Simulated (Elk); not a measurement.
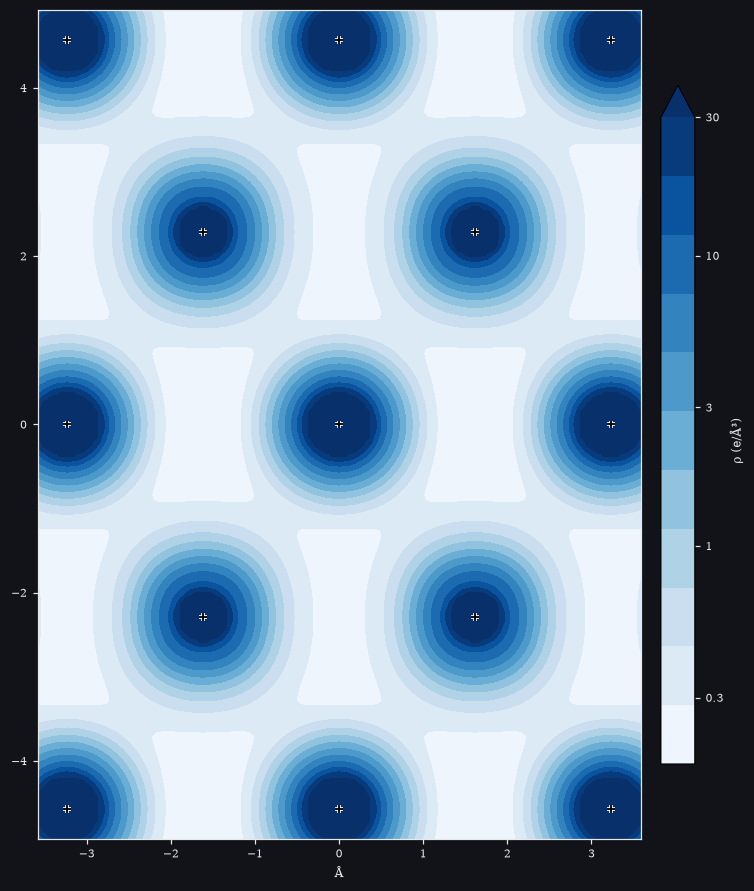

The total electron density on a plane through atoms (crosses mark nuclei in the plane).

Computed with Kohn-Sham DFT of a periodic cell, PBE, APW+lo converged (Elk 11.2.3 (patched build)).

Candidates:
A. HfS, a = 3.39 Å, b = 3.39 Å, c = 3.43 Å, α = 90.00°, β = 90.00°, γ = 120.00°. Space group P-6m2; a cell that goes back to a database of computed crystals (as listed there, or changed since), not necessarily the ambient phase.
B. LaP, a = 6.03 Å, b = 6.03 Å, c = 6.03 Å, α = 90.00°, β = 90.00°, γ = 90.00°. Space group Fm-3m.
C. HfRu, a = 3.23 Å, b = 3.23 Å, c = 3.23 Å, α = 90.00°, β = 90.00°, γ = 90.00°. Space group Pm-3m.

Which system is this?

Candidate C: HfRu on the (110) plane of the conventional cell, which holds Hf and Ru. Hf–Ru (2.80 Å): the density is about 0.31 e/Å³ at the midpoint.

Timing: 3 timed runs behind this (PBE single point; inputs of 2 atoms) needed 36 s to 2 min of wall time each, on 4 threads of Arm Neoverse V1. Launch command: `OMP_NUM_THREADS=4 elk`. The hosts were shared, so the times are rough.
